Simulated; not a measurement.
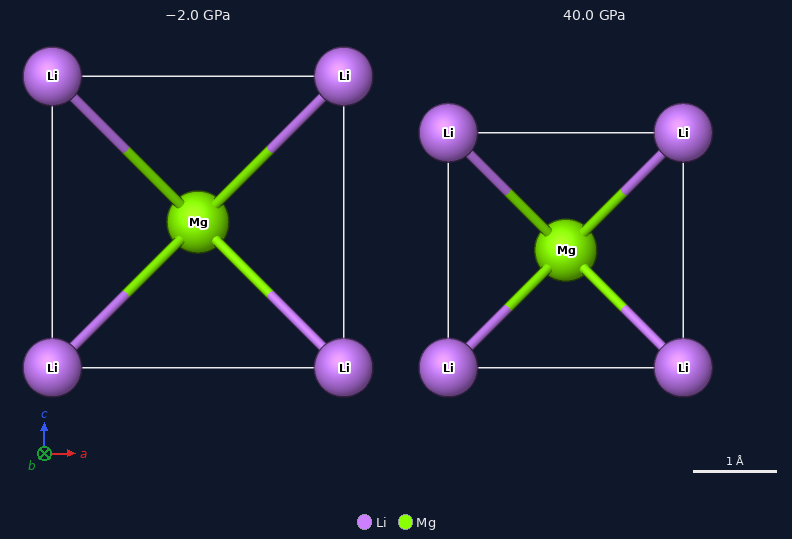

A crystal of LiMg (set up in Pm-3m), relaxed (cell and atoms) at several target pressures. The picture shows the first and the last member. A ball-and-stick model of the cell of the calculation, seen along the b axis.

Computed with an electronic-structure code: DFT PBE, scalar-relativistic, plane waves, PAW. Set-up: plane-wave cutoff 420 eV; k-point mesh 12 × 12 × 12 at −2.0 to 5.0, 14 × 14 × 14 at 10.0 to 40.0 GPa; occupations gaussian; smearing width 0.1 eV; no spin polarisation; cell and atoms relaxed; force threshold 0.008 eV/Å.

| pressure (GPa) | volume (Å³/atom) | a (Å) |
| --- | --- | --- |
| −2.0 | 22.126 | 3.537 |
| 0.0 | 20.199 | 3.431 |
| 2.0 | ? | ? |
| 5.0 | 17.433 | 3.267 |
| 10.0 | 15.817 | 3.163 |
| 20.0 | 13.805 | 3.022 |
| 40.0 | 11.610 | 2.853 |

### One row is withheld. What does the calculation give there?

Murnaghan's form V = V₀(1 + B′P/B₀)^(−1/B′), with V₀ = 20.199 Å³ from the row at zero pressure, fits the other rows with B₀ = 26.1 GPa and B′ = 3.26 (largest miss 0.065 Å³). At 2.0 GPa it gives 20.199 × (1 + 3.26 × 2.0/26.1)^(−1/3.26) = 18.864 Å³ per atom. The calculation gives 18.885 Å³/atom (a = 3.355 Å). The estimate is 0.021 Å³/atom too low. From the first member to the last: Li–Mg 3.063 → 2.471 Å.

The whole series:

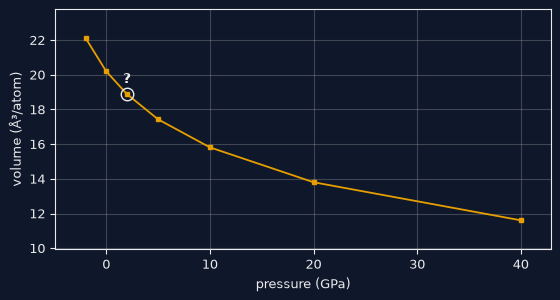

Cost: 7 of the runs behind this (inputs of 2 atoms) needed 1.8 to 7.6 s of wall time each (median 5.5 s), on 1 to 2 threads of Intel Xeon 6975P-C (Granite Rapids), where recorded. For example: PBE cell relaxation, 1.8 s on 2 threads. Some hosts were shared, and the program was a development build.
